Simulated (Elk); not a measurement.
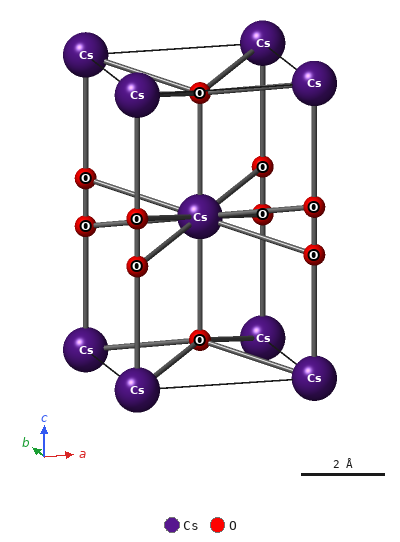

**Figure 1.** The structure as given in the input (ball-and-stick view of the cell 2 times as large as that of the calculation, set on its symmetry axes, seen slightly off an axis). Near neighbours in the crystal (not all of them lie inside the picture): Cs has 10 O at 3.08 to 3.22 Å; O has 5 Cs at 3.08 to 3.22 Å and 1 O at 1.19 Å.

Single-point calculation, with input and output: CsO$_{2}$

CsO$_{2}$ (I4/mmm, 3 atoms in the cell), computed with DFT, PBE, all-electron APW+lo, speed of light scaled, Dirac cores, scalar-relativistic bands with second-variational spin-orbit coupling (Elk 11.2.3 (patched build)).

The structure derives from an entry of the Crystallography Open Database. The run did not end well. It belongs to a series of runs on one base structure; here: speed of light scaled by 0.85.

### INFO.OUT (set-up, first and last loops)
```
┌─────────────────────────┐
│ Elk code version 11.2.3 │
└─────────────────────────┘

All units are atomic (Hartree, Bohr, etc.)

┌─────────────────────────────────────────────────┐
│ Ground-state run starting from atomic densities │
└─────────────────────────────────────────────────┘

Lattice vectors :
  -4.230151930       4.230151930       6.944743508
   4.230151930      -4.230151930       6.944743508
   4.230151930       4.230151930      -6.944743508

Reciprocal lattice vectors :
  0.1988046927E-16  0.7426666242      0.4523698607
  0.7426666242      0.1988046927E-16  0.4523698607
  0.7426666242      0.7426666242     -0.1884435355E-16

Unit cell volume      :    497.0821102
Brillouin zone volume :   0.4990125542

Muffin-tin inner radius fraction :   0.1000000000E-01

Nuclei treated as point charges

Species : 1 (Cs)
 parameters loaded from : Cs.in
 name : caesium
 nuclear charge    :   -55.00000000
 electronic charge :    55.00000000
 atomic mass :    242271.8146
 muffin-tin radius :    1.660000000
 number of radial points in muffin-tin :   1049
 inner part over the whole radius :   0.9539302429E-02
 number on inner part of muffin-tin    :    745
 approximate nuclear radius :   0.9115647269E-04
 number of mesh points to nuclear radius :    408
 atomic positions (lattice), magnetic fields (Cartesian) :
  1 :   0.00000000  0.00000000  0.00000000    0.00000000  0.00000000  0.00000000

Species : 2 (O)
 parameters loaded from : O.in
 name : oxygen
 nuclear charge    :   -8.000000000
 electronic charge :    8.000000000
 atomic mass :    29165.12205
 muffin-tin radius :    1.070000000
 number of radial points in muffin-tin :    449
 inner part over the whole radius :   0.9057393713E-02
 number on inner part of muffin-tin    :    305
 approximate nuclear radius :   0.5115538663E-04
 number of mesh points to nuclear radius :    144
 atomic positions (lattice), magnetic fields (Cartesian) :
  1 :   0.41890000  0.41890000  0.00000000    0.00000000  0.00000000  0.00000000
  2 :  -0.41890000 -0.41890000  0.00000000    0.00000000  0.00000000  0.00000000

Total number of atoms per unit cell :    3
Total muffin-tin volume :    29.42366252
 ratio of muffin-tin to unit cell volume :   0.5919276094E-01

Spin treatment :
 spin-polarised
 spin-orbit coupling
 global magnetic field (Cartesian) :    0.000000000       0.000000000       0.000000000
 non-collinear magnetisation

Number of Bravais lattice symmetries :   16
Number of crystal symmetries         :   16
Crystal has inversion symmetry
Real symmetric eigensolver will be used

k-point grid :     10    10    10
k-point offset :    0.000000000       0.000000000       0.000000000
k-point set is reduced with full crystal symmetry group
Total number of k-points :      102

Muffin-tin radius times maximum |G+k| :    7.500000000
 using average radius
Maximum |G+k| for APW functions       :    5.921052632
Maximum (1/2)|G+k|²                   :    17.52943213
Maximum |G| for potential and density :    14.00000000
Constant for pseudocharge density :    6
 order of it for each species :   13  11
 order of it for pair densities of each species (exact exchange by exxq0 0: 13) :   13   7
Radial integration step length :    4

G-vector grid sizes :     42    42    42
Number of G-vectors :    23095

Maximum angular momentum used for
 APW functions            :    8
 outer part of muffin-tin :    6
 inner part of muffin-tin :    3

Total nuclear charge    :   -71.00000000
Total core charge       :    40.00000000
Total valence charge    :    31.00000000
Total excess charge     :    0.000000000
Total electronic charge :    71.00000000

Effective Wigner radius, rₛ :    1.186753146

Number of empty states         :     36
Total number of valence states :    104
Total number of core states    :     40

Third-order local-orbitals added for an l without core states : T
Total number of local-orbitals :     48

Exchange-correlation functional :     20     0     0
 Perdew-Burke-Ernzerhof, Phys. Rev. Lett. 77, 3865 (1996)
 gradient requirement :    1
 generalised gradient approximation (GGA)

Smearing type :    3
 Fermi-Dirac
Smearing width :   0.2000000000E-02
Effective electronic temperature (K) :    631.5500496

Mixing type :    3
 Broyden mixing, J. Phys. A: Math. Gen. 17, L317 (1984)

Kohn-Sham potential initialised from atomic data

┌──────────────────────────────┐
│ Self-consistent loop started │
└──────────────────────────────┘

┌─────────────────┐
│ Loop number : 1 │
└─────────────────┘

Energies :
 Fermi                       :     0.24953978929356E-01
 sum of occupied eigenvalues :     -4938.0089673991
 electron kinetic            :      8875.1577598667
 core electron kinetic       :      8521.0880157832
 Coulomb                     :     -16702.803526346
 Coulomb potential           :     -13418.428346796
 nuclear-nuclear             :     -640.19267087610
 electron-nuclear            :     -18711.987269402
 Hartree                     :      2649.3764139322
 Madelung                    :     -9993.5893529481
 xc potential                :     -394.73838046938
 xc effective B-field        :    -0.28869559337424E-12
 external B-field            :      0.0000000000000
 exchange                    :     -212.35302851133
 correlation                 :     -3.5833728166399
 electron entropic           :    -0.27513221809055E-02
 total energy                :     -8043.5849191298
 (external B-field energy excluded from total)

Density of states at Fermi energy :    210.2845493
 (states/Hartree/unit cell)

Estimated indirect band gap :   0.6440342277E-04
 from k-point 76 to k-point 19
Estimated direct band gap   :   0.1312833046E-02
 at k-point 71

Charges :
 core                        :    40.00000000
 valence                     :    31.00000000
 interstitial                :    10.82992539
 muffin-tins (core leakage)
  species : 1 (Cs)
   atom 1                    :    50.60027406     (  0.2105042268E-01)
  species : 2 (O)
   atom 1                    :    4.784900278     (  0.6406812314E-04)
   atom 2                    :    4.784900278     (  0.6406812314E-04)
 total in muffin-tins        :    60.17007461
 total calculated charge     :    70.97913361
 total charge                :    71.00000000
 error                       :   0.2086638795E-01

Moments :
 interstitial                :   0.7639489403E-27 -0.1242008136E-25 -0.1200244999E-26
 muffin-tins
  species : 1 (Cs)
   atom 1                    :   0.8876558408E-24  0.1515444196E-23  0.4940727785E-24
  species : 2 (O)
   atom 1                    :  -0.1025453276E-20   0.000000000       0.000000000
   atom 2                    :  -0.1025453276E-20  0.2700177126E-37  0.2532637917E-37
 total in muffin-tins        :  -0.2050018897E-20  0.1515444196E-23  0.4940727785E-24
 total moment                :  -0.2050018133E-20  0.1503024114E-23  0.4928725335E-24

┌─────────────────┐
│ Loop number : 2 │
└─────────────────┘

Energies :
 Fermi                       :     0.22273841224024E-01
 sum of occupied eigenvalues :     -4937.2010899783
 electron kinetic            :      8864.4304572665
 core electron kinetic       :      8513.7214384437
 Coulomb                     :     -16701.287414202
 Coulomb potential           :     -13417.721638650
 nuclear-nuclear             :     -640.19267087610
 electron-nuclear            :     -18709.698763580
 Hartree                     :      2648.6040202531
 Madelung                    :     -9992.4265948773
 xc potential                :     -383.90990859444
 xc effective B-field        :    -0.39654936512084E-12
 external B-field            :      0.0000000000000
 exchange                    :     -212.32375983410
 correlation                 :     -3.5844794128515
 electron entropic           :    -0.27953087812138E-02
 total energy                :     -8052.7679914917
 (external B-field energy excluded from total)

Density of states at Fermi energy :    214.0648354
 (states/Hartree/unit cell)

Estimated indirect band gap :   0.6994909885E-04
 from k-point 71 to k-point 76
Estimated direct band gap   :   0.1299734818E-02
 at k-point 71

Charges :
 core                        :    40.00000000
 valence                     :    31.00000000
 interstitial                :    10.78561164
 muffin-tins (core leakage)
  species : 1 (Cs)
   atom 1                    :    50.63720600     (  0.2116402889E-01)
  species : 2 (O)
   atom 1                    :    4.788591180     (  0.6404167690E-04)
   atom 2                    :    4.788591180     (  0.6404167690E-04)
 total in muffin-tins        :    60.21438836
 total calculated charge     :    70.97902574
 total charge                :    71.00000000
 error                       :   0.2097425997E-01

Moments :
 interstitial                :  -0.2571631425E-26  0.5030625492E-26 -0.1077343819E-25
 muffin-tins
  species : 1 (Cs)
   atom 1                    :  -0.1609232514E-23  0.1162596336E-23  0.6042004207E-25
  species : 2 (O)
   atom 1                    :   0.2109307311E-21 -0.2589537212E-25 -0.8149111767E-23
   atom 2                    :   0.2109307311E-21 -0.2589537212E-25 -0.8149111767E-23
 total in muffin-tins        :   0.4202522297E-21  0.1110805592E-23 -0.1623780349E-22
 total moment                :   0.4202496580E-21  0.1115836217E-23 -0.1624857693E-22

RMS change in Kohn-Sham potential (target) :   0.8067268424     (  0.1000000000E-05)
Absolute change in total energy (target)   :    9.183072362     (  0.1000000000E-04)

┌─────────────────┐
│ Loop number : 3 │
└─────────────────┘
```

### File EVALCORE.OUT
```
Species :    1 (Cs), atom :    1
 n =  1, l =  0, k =  1 :   -1338.875039
 n =  2, l =  0, k =  1 :   -211.9486867
 n =  2, l =  1, k =  1 :   -199.2120879
 n =  2, l =  1, k =  2 :   -180.5165683
 n =  3, l =  0, k =  1 :   -43.79274468
 n =  3, l =  1, k =  1 :   -38.51879002
 n =  3, l =  1, k =  2 :   -34.92413092
 n =  3, l =  2, k =  2 :   -25.89123530
 n =  3, l =  2, k =  3 :   -25.16248888
 n =  4, l =  0, k =  1 :   -7.991169162
 n =  4, l =  1, k =  1 :   -6.102451386
 n =  4, l =  1, k =  2 :   -5.369377347

Species :    2 (O), atom :    1
 n =  1, l =  0, k =  1 :   -18.69328128

Species :    2 (O), atom :    2
 n =  1, l =  0, k =  1 :   -18.69328128
```

### File LINENGY.OUT
```
Species : 1 (Cs), atom : 1
 APW functions :
  l = 0, energy derivative = 0 :   0.1500000000
  l = 1, energy derivative = 0 :   0.1500000000
  l = 2, energy derivative = 0 :   0.1500000000
  l = 3, energy derivative = 0 :   0.1500000000
  l = 4, energy derivative = 0 :   0.1500000000
  l = 5, energy derivative = 0 :   0.1500000000
  l = 6, energy derivative = 0 :   0.1500000000
  l = 7, energy derivative = 0 :   0.1500000000
  l = 8, energy derivative = 0 :   0.1500000000
 local-orbital functions :
  l.o. = 1, l = 0, energy derivative = 0 :   0.1500000000
  l.o. = 1, l = 0, energy derivative = 1 :   0.1500000000
  l.o. = 2, l = 1, energy derivative = 0 :   0.1500000000
  l.o. = 2, l = 1, energy derivative = 1 :   0.1500000000
  l.o. = 3, l = 2, energy derivative = 0 :   0.1500000000
  l.o. = 3, l = 2, energy derivative = 1 :   0.1500000000
  l.o. = 4, l = 2, energy derivative = 0 :   0.1500000000
  l.o. = 4, l = 2, energy derivative = 0 :   -2.122876126
  l.o. = 5, l = 0, energy derivative = 0 :   0.1500000000
  l.o. = 5, l = 0, energy derivative = 0 :  -0.9872000000
  l.o. = 6, l = 1, energy derivative = 0 :   0.1500000000
  l.o. = 6, l = 1, energy derivative = 0 :  -0.4810000000
  l.o. = 7, l = 3, energy derivative = 0 :   0.5000000000
  l.o. = 7, l = 3, energy derivative = 1 :   0.5000000000
  l.o. = 8, l = 3, energy derivative = 0 :   0.5000000000
  l.o. = 8, l = 3, energy derivative = 1 :   0.5000000000
  l.o. = 8, l = 3, energy derivative = 2 :   0.5000000000

Species : 2 (O), atom : 1
 APW functions :
  l = 0, energy derivative = 0 :   0.1500000000
  l = 1, energy derivative = 0 :   0.1500000000
  l = 2, energy derivative = 0 :   0.1500000000
  l = 3, energy derivative = 0 :   0.1500000000
  l = 4, energy derivative = 0 :   0.1500000000
  l = 5, energy derivative = 0 :   0.1500000000
  l = 6, energy derivative = 0 :   0.1500000000
  l = 7, energy derivative = 0 :   0.1500000000
  l = 8, energy derivative = 0 :   0.1500000000
 local-orbital functions :
  l.o. = 1, l = 0, energy derivative = 0 :   0.1500000000
  l.o. = 1, l = 0, energy derivative = 1 :   0.1500000000
  l.o. = 2, l = 1, energy derivative = 0 :   0.1500000000
  l.o. = 2, l = 1, energy derivative = 1 :   0.1500000000
  l.o. = 3, l = 0, energy derivative = 0 :   0.1500000000
  l.o. = 3, l = 0, energy derivative = 0 :  -0.8727000000
  l.o. = 4, l = 1, energy derivative = 0 :   0.1500000000
  l.o. = 4, l = 1, energy derivative = 1 :   0.1500000000
  l.o. = 4, l = 1, energy derivative = 2 :   0.1500000000

Species : 2 (O), atom : 2
 APW functions :
  l = 0, energy derivative = 0 :   0.1500000000
  l = 1, energy derivative = 0 :   0.1500000000
  l = 2, energy derivative = 0 :   0.1500000000
  l = 3, energy derivative = 0 :   0.1500000000
  l = 4, energy derivative = 0 :   0.1500000000
  l = 5, energy derivative = 0 :   0.1500000000
  l = 6, energy derivative = 0 :   0.1500000000
  l = 7, energy derivative = 0 :   0.1500000000
  l = 8, energy derivative = 0 :   0.1500000000
 local-orbital functions :
  l.o. = 1, l = 0, energy derivative = 0 :   0.1500000000
  l.o. = 1, l = 0, energy derivative = 1 :   0.1500000000
  l.o. = 2, l = 1, energy derivative = 0 :   0.1500000000
  l.o. = 2, l = 1, energy derivative = 1 :   0.1500000000
  l.o. = 3, l = 0, energy derivative = 0 :   0.1500000000
  l.o. = 3, l = 0, energy derivative = 0 :  -0.8727000000
  l.o. = 4, l = 1, energy derivative = 0 :   0.1500000000
  l.o. = 4, l = 1, energy derivative = 1 :   0.1500000000
  l.o. = 4, l = 1, energy derivative = 2 :   0.1500000000
```

The run was set up as follows.

### Input (elk.in)
```
tasks
  0
  21
  115
  110

xctype
  20

rgkmax
  7.5

gmaxvr
  14.0

lmaxapw
  8

lmaxo
  6

lmaxi
  3

nrmtscf
  1.5

nempty
  12

epspot
  1e-06

epsengy
  1e-05

maxscl
  120

lradstp
  4

swidth
  0.002

solscf
  0.85

tforce
  .false.

spinorb
  .true.

sppath
  './'

avec
  -4.23015192997 4.23015192997 6.94474350800
  4.23015192997 -4.23015192997 6.94474350800
  4.23015192997 4.23015192997 -6.94474350800

atoms
  2
  'Cs.in'
  1
  0.000000000000 0.000000000000 0.000000000000   0.000 0.000 0.000
  'O.in'
  2
  0.418900000000 0.418900000000 0.000000000000   0.000 0.000 0.000
  0.581100000000 0.581100000000 0.000000000000   0.000 0.000 0.000

ngridk
  10 10 10

plot1d
  9 40
  0.0000000000 0.0000000000 0.0000000000
  -0.0000000000 0.0000000000 0.5000000000
  0.2500000000 0.2500000000 0.2500000000
  -0.0000000000 0.5000000000 0.0000000000
  0.0000000000 0.0000000000 0.0000000000
  0.5000000000 0.5000000000 -0.5000000000
  0.3427554676 0.6572445324 -0.3427554676
  -0.3427554676 0.3427554676 0.3427554676
  0.0000000000 0.0000000000 0.0000000000
```

Run as:
```bash
OMP_NUM_THREADS=1 elk
```

### What the run reported

- outcome: stopped at the time limit
- space group (tolerance 0.01 Å): I4/mmm (139)
- hardware: 1 thread of Arm Neoverse N1, 54 GiB of memory available, shared host
- wall time: 15 min
- peak memory: 0.38 GiB

### Diagnosis

The run was cut off by its time limit, so the output is incomplete.
